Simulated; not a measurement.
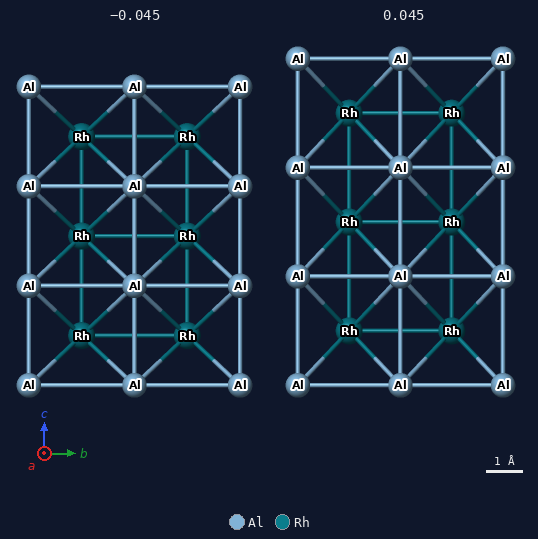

Solid AlRh (set up in Pm-3m), under uniaxial strain along c (a, b relaxed, atoms fixed by symmetry), with energies (extrapolated to zero smearing) counted from the relaxed crystal, which is the row at zero. The picture shows the first and the last member. A ball-and-stick model of the cell of the calculation, repeated 1 × 2 × 3 with one cell outlined, seen along the a axis.

Computed with an electronic-structure code: DFT PBEsol, scalar-relativistic, plane waves, PAW. Settings: plane-wave cutoff 420 eV; k-point mesh 14 × 14 × 14; occupations gaussian; smearing width 0.1 eV; no spin polarisation; force threshold 0.008 eV/Å.

| strain | energy (meV/atom) | a (Å) | c (Å) |
| --- | --- | --- | --- |
| −0.045 | 27.29 | 3.012 | 2.838 |
| −0.03 | 11.69 | 2.997 | 2.883 |
| −0.015 | 2.82 | 2.984 | 2.927 |
| 0.0 | 0.00 | 2.972 | 2.972 |
| 0.015 | 2.51 | 2.958 | 3.016 |
| 0.03 | ? | ? | ? |
| 0.045 | 14.85 | 2.925 | 3.105 |

Estimate the missing row from the others, and compare with the calculation.

A parabola through three neighbouring rows (0.0, 0.015, 0.045) gives, with Lagrange weights, (−0.3333)(0.00) + (1.0000)(2.51) + (0.3333)(14.85) = 7.46 meV/atom. The calculation gives 8.13 meV/atom (a = 2.942 Å, c = 3.061 Å). The estimate is 0.67 meV/atom too low. From the first member to the last: Rh–Rh 2.838 → 3.105 Å, Al–Al 2.838 → 3.105 Å, Al–Al 3.012 → 2.925 Å.

The whole series:

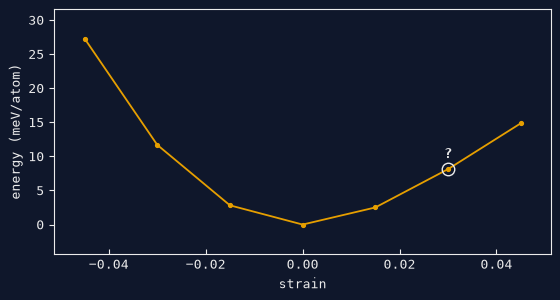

Wall time of the runs with 2 atoms in the input, where recorded: PBEsol single point, 2 s; PBEsol cell relaxation (6 runs), 21 to 23 s each. They ran on one thread (processor not recorded). Launch command of the longest: `dft run input.yaml --threads 1 --pin off --max-ram 1331MiB --backend cpu --events-out ev --progress --plain --runs-dir out`. This isn't a like-for-like benchmark. The program was a development build.
